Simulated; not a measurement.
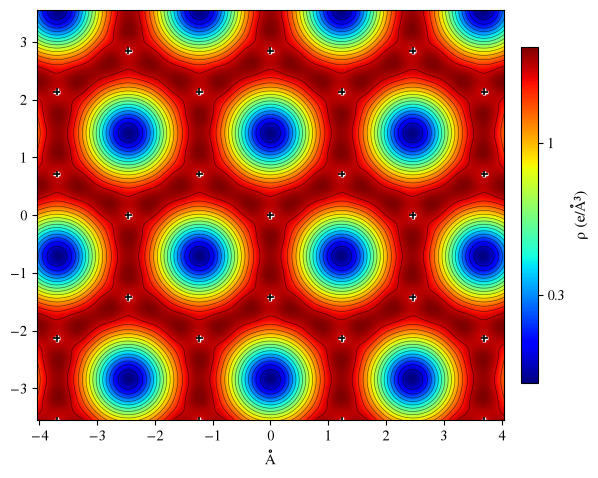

The valence charge density (pseudo) on a plane through atoms (crosses mark nuclei in the plane).

Theory: DFT PBE+D3(BJ), scalar-relativistic, plane waves, PAW.

Candidates:
A. C, a = 2.47 Å, b = 2.47 Å, c = 10.05 Å, α = 90.00°, β = 90.00°, γ = 120.00°. Space group R-3m.
B. NiC24 (slab), a = 4.93 Å, b = 4.93 Å, c = 25.70 Å, α = 90.00°, β = 90.00°, γ = 120.00°. Not relaxed (largest force component 1.5 eV/Å); spin-polarised.

Question: Which system is this?

Answer: Candidate A: C on the (001) plane of the conventional cell, which holds C. C–C (1.42 Å): the density is about 2 e/Å³ at the midpoint.

Cost: of two timed runs behind this, the shorter took 23 s of wall time and the longer 1.7 min, on 1 to 4 threads of Arm Neoverse V2 or Intel Xeon Platinum 8375C (Ice Lake). Shared hosts; development build.
